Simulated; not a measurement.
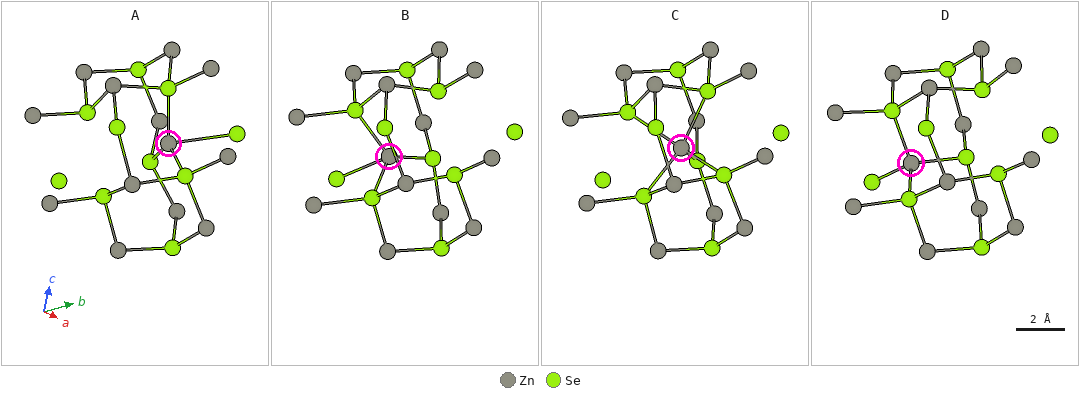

4 geometries from a converged minimum-energy path of a defect cell of composition Zn₇Se₈ (cell charge −2) (15 atoms in the cell), shuffled. Style: ball-and-stick. Shown: the atoms within 5.0 Å of the middle of the path, slightly off an axis. The moving atom is ringed, with any periodic copies. Bonds to atoms that aren't drawn are left out.

Method: DFT PBEsol, scalar-relativistic, plane waves, PAW. Run with plane-wave cutoff 420 eV; k-point mesh 2 × 2 × 2; Gaussian smearing 0.02 eV; 3 movable images; climbing image.

**Which of them lies highest in energy?**

C. In order along the path, whose images run from 0 to 4: A (image 1, +0.74 eV), C (image 2, +1.48 eV), B (image 3, +0.74 eV), D (image 4, 0.00 eV). A Zn atom travels furthest, 3.98 Å from end to end, along −b, on a path that bends up to 0.66 Å away from the straight line. At the highest image its nearest neighbour (Se) is 2.39 Å away, against 2.41 Å at the start, and the surrounding atoms stand up to 0.56 Å off the mean of their end positions.

Limits of the set-up: the periodic images lie only 8.0 Å apart, so the values are limited by the cell's size; the cell is charged, on a uniform background, and energies carry no finite-size correction.

The run took 4.5 min on 4 threads of Arm Neoverse V2, on a shared host, peak memory 1.9 GiB.
